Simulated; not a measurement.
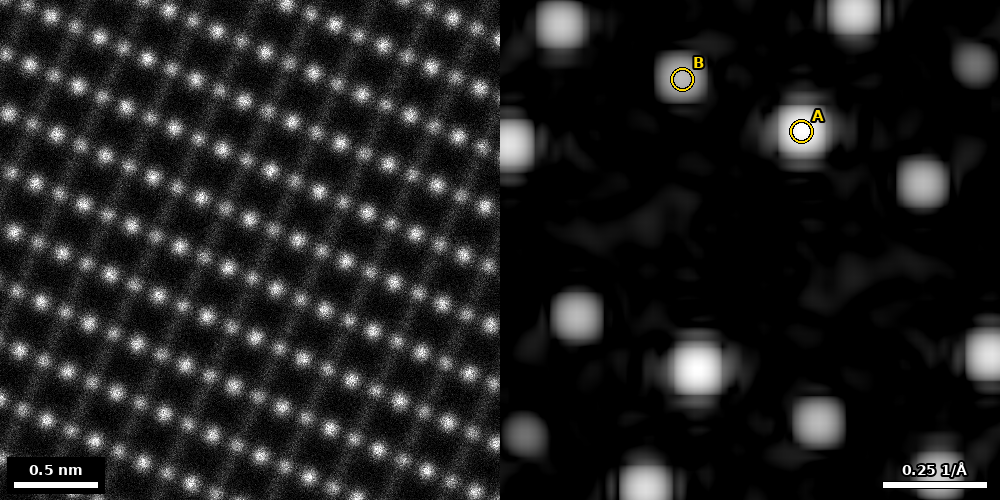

iDPC-like image of a crystal. Simulated as the projected potential of neutral atoms (B = 0.8 Å²) blurred by a 0.53 Å probe, the thin-sample limit of integrated differential phase contrast. Shot noise was added.

The right panel is the modulus of the image's Fourier transform on a logarithmic scale.

> Which lattice spacings do the marked spots stand for, and what angle do A and B enclose?

A: 3.2 Å, B: 2.2 Å; A and B enclose about 45°.

The crystal is IrO2 (P4_2/mnm, No. 136) along [110]; the spots are (-1 1 0) and (-1 1 1). Atomic positions: the input geometry of an electronic-structure calculation (not necessarily at equilibrium).

Timing: the calculation behind this (6 atoms in its input) took 4.2 s of wall time on 2 threads of Intel Xeon 6975P-C (Granite Rapids), with a peak memory of 0.46 GiB. The host was shared, and the program was a development build.
